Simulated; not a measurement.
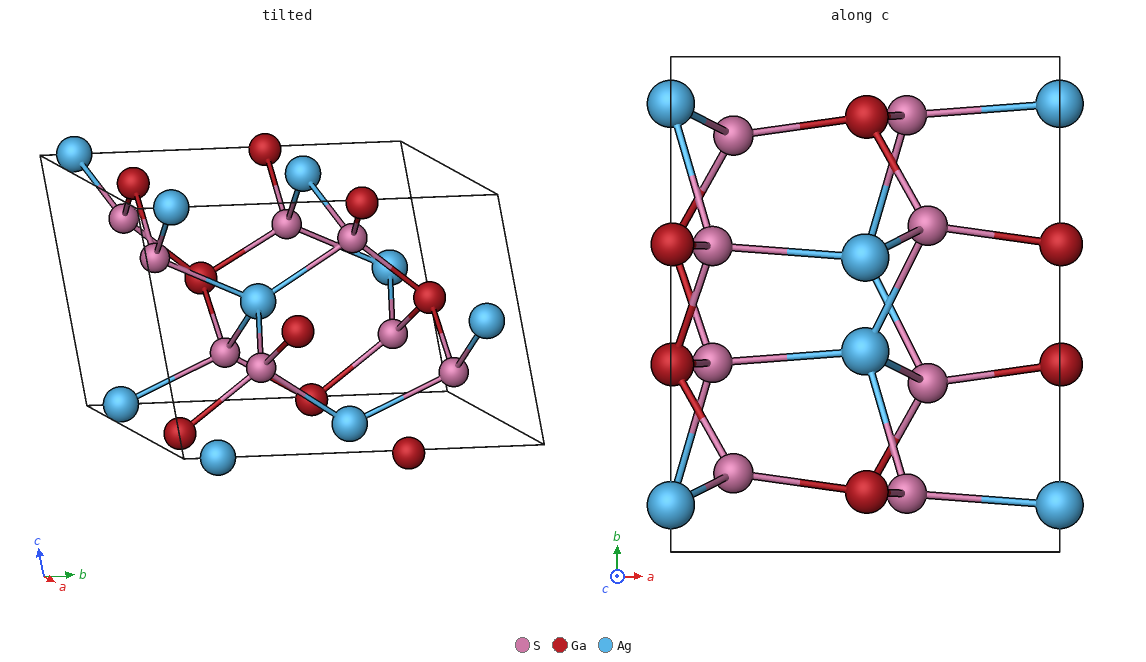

Structure drawing (ball-and-stick), viewed slightly off an axis and along the c axis. One conventional unit cell is framed, with atoms on its boundary repeated. Cell: a = 8.01 Å, b = 7.99 Å, c = 6.20 Å, α = 90.00°, β = 128.42°, γ = 90.00°.

Provenance: a structure as deposited in the Crystallography Open Database, scaled to 99.2 % of the listed volume; not relaxed. The program was used for an electronic-structure calculation on it.

Summary of the structure:

Answer. Chemical formula GaAgS₂. Space group Cc (No. 9), lattice base-centred monoclinic. Cell content: 4 Ga, 4 Ag, 8 S, that is 4 formula units. S bonds to two Ga and two Ag in a distorted tetrahedral arrangement (about 2.2 to 2.3 Å to Ga, 2.4 to 2.5 Å to Ag). Each Ga has four S in a tetrahedral arrangement at about 2.2 to 2.3 Å. The neighbours of Ag are four S in a distorted tetrahedral arrangement at about 2.4 to 2.5 Å. The bonds build a three-dimensional framework.

Results below were computed with DFT, PAW plane waves, r2SCAN; the settings were a kinetic-energy cutoff of 500 eV, k-points about 0.26 Å⁻¹ apart, Gaussian smearing of 0.032 eV, no spin polarisation.

What is the band gap, if any?

Answer. A semiconductor at this level, with a gap of 1.92 eV on the k-mesh.

What are the atomic charges by Bader's partition?

Answer. Ga +1.34 e; Ag +0.43 e; S -0.88 e.

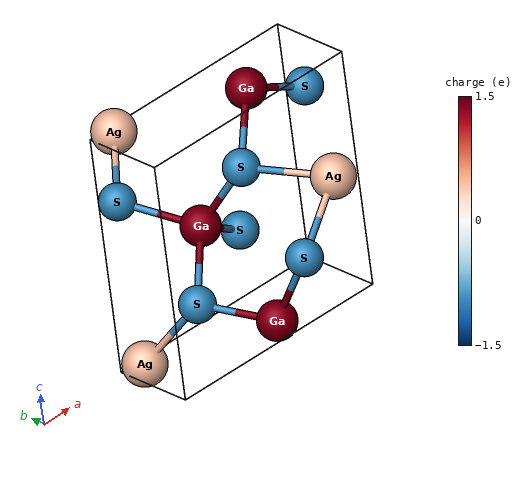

The atoms coloured by those charges. The run's cell of 8 atoms is drawn, so axes and origin can differ from the first picture.

Are forces and stress small enough to call this relaxed?

Answer. No. The largest force is 0.95 eV/Å. The pressure is 7.6 GPa, so the cell would expand.

The run behind this (8 atoms in its input) took 2 min on one thread (processor not recorded). The program was a development build.
